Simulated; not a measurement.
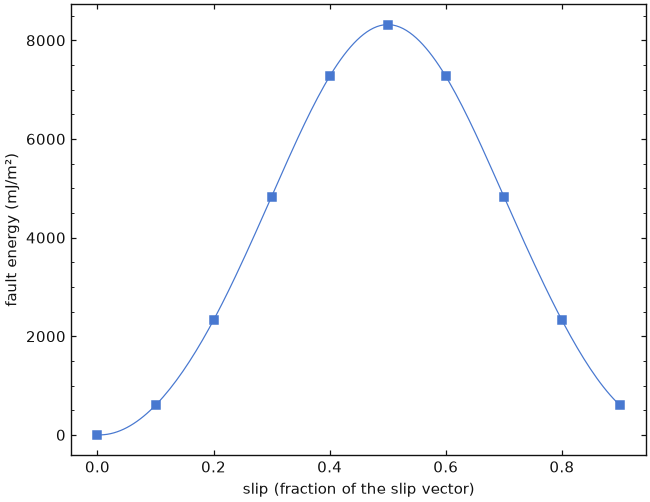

The picture above shows the fault energy against slip for BN, space group F-43m (No. 216).

Starting cell:
```yaml
crystal:
  lattice:
    - [1.81300, -1.81300, 0.00000]
    - [1.81300, 0.00000, -1.81300]
    - [7.25200, 7.25200, 7.25200]
  atoms:
    - { symbol: B, position: [0.66667, 0.66667, 0.06247] }
    - { symbol: B, position: [0.00000, 0.00000, 0.89580] }
    - { symbol: B, position: [0.33333, 0.33333, 0.22913] }
    - { symbol: B, position: [0.66667, 0.66667, 0.56247] }
    - { symbol: B, position: [0.00000, 0.00000, 0.39580] }
    - { symbol: B, position: [0.33333, 0.33333, 0.72913] }
    - { symbol: N, position: [0.66667, 0.66667, 0.43747] }
    - { symbol: N, position: [0.00000, 0.00000, 0.27080] }
    - { symbol: N, position: [0.33333, 0.33333, 0.60413] }
    - { symbol: N, position: [0.66667, 0.66667, 0.93747] }
    - { symbol: N, position: [0.00000, 0.00000, 0.77080] }
    - { symbol: N, position: [0.33333, 0.33333, 0.10413] }
```

Method: rigid slide of a crystal across a plane by tilting cell vector c, one fault a cell, unrelaxed, by plane-wave density functional theory with PAW datasets, free energies less that of the undisturbed cell; scalar-relativistic. Level: r2SCAN, no spin polarisation.

```
          setting                                       value
      wave cutoff                                      500 eV
           k mesh                                     10×10×2
      occupations                                    Gaussian
   smearing width                                     0.05 eV
          k shift                      (0, 0, 0) (mesh steps)
            start                                    as given
height of the cut               0 (fraction of cell vector c)
      slip vector  (1, 0) (multiples of cell vectors a and b)
```

The points at slip 0.6, 0.7, 0.8 and 0.9 follow from computed ones by symmetry.

**How high is the barrier to slip, and is there a metastable fault?**

The highest fault energy among the points, the barrier to rigid slip along this vector, is 8320 mJ/m² at slip 0.5; no local minimum, hence no metastable fault, shows among the points.

**What does the calculation give for the spacing at cut?**

1.57 Å.

Note: reference crystal is not relaxed.

The computed values:

```json
{"slip (fraction of the slip vector)": "0.0", "fault energy (mJ/m²)": "0.0"}
{"slip (fraction of the slip vector)": "0.1", "fault energy (mJ/m²)": "600.4"}
{"slip (fraction of the slip vector)": "0.2", "fault energy (mJ/m²)": "2326.5"}
{"slip (fraction of the slip vector)": "0.3", "fault energy (mJ/m²)": "4832.7"}
{"slip (fraction of the slip vector)": "0.4", "fault energy (mJ/m²)": "7269.5"}
{"slip (fraction of the slip vector)": "0.5", "fault energy (mJ/m²)": "8318.2"}
{"slip (fraction of the slip vector)": "0.6", "fault energy (mJ/m²)": "7269.5"}
{"slip (fraction of the slip vector)": "0.7", "fault energy (mJ/m²)": "4832.7"}
{"slip (fraction of the slip vector)": "0.8", "fault energy (mJ/m²)": "2326.5"}
{"slip (fraction of the slip vector)": "0.9", "fault energy (mJ/m²)": "600.4"}
```

Run times: 6 of the runs behind this (r2SCAN single point; inputs of 12 atoms) took 3 to 47 s of wall time each (median 45 s), on 2 threads of Intel Xeon 6975P-C (Granite Rapids) or Intel Xeon at 2.5 GHz (Skylake/Cascade Lake). Launch command: `dft run input.yaml --threads 2 --pin off --max-ram 5120MiB --backend cpu --events-out ev --progress --plain --runs-dir out`. The hosts were shared, so the times are rough. The program was a development build.
